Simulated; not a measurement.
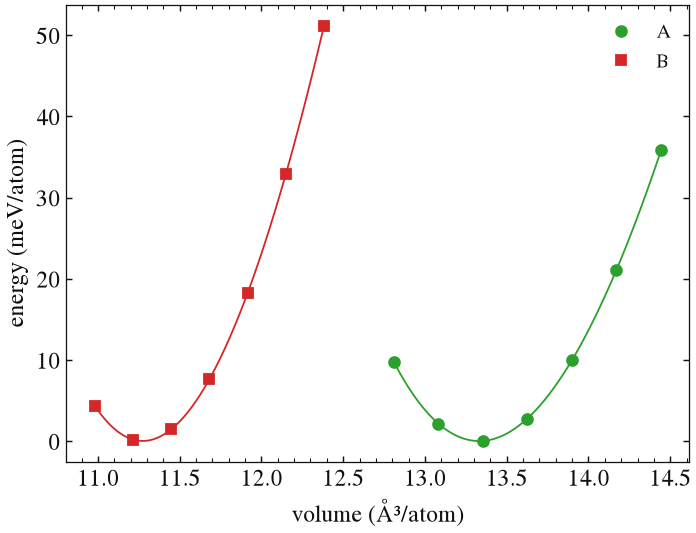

The figure compares two calculations of the energy against volume, each curve from its own zero. The first is for BAs, space group F-43m (No. 216).

The cell holds 2 atoms.

How it was computed, with an electronic-structure code: plane-wave DFT, no spin polarisation; energies at scaled volumes of the given cell, shape and fractions fixed, counted from the fit's minimum, third-order Birch-Murnaghan fit. Level: revPBE with D3(BJ).

- k mesh: 10×10×10
- occupations: Fermi–Dirac
- smearing width: 0.05 eV
- potentials: built-in PAW
- wave cutoff: 420 eV
- density cutoff: 1680 eV

In the second, As is replaced by P on all its sites, which gives BP in the same structure.

**Which of A and B is the second calculation, and what did the change do?**

B. The equilibrium volume falls from 13.33 to 11.27 Å³/atom (−15 %) and the bulk modulus rises from 142 to 175 GPa (+23 %).

For both, limits of the calculation: the functional was run on potentials made for another functional.

V0 and the bulk modulus come from third-order Birch–Murnaghan fits.

Run times: of two timed runs behind this (revPBE+D3(BJ) equation of state; inputs of 2 atoms), the shorter needed 7.1 s of wall time and the longer 9.7 s, on 2 threads of AMD EPYC 7R43 (Zen 3) or Intel Xeon Platinum 8259CL (Skylake/Cascade Lake). The hosts were shared, so the times are rough. The program was a development build.
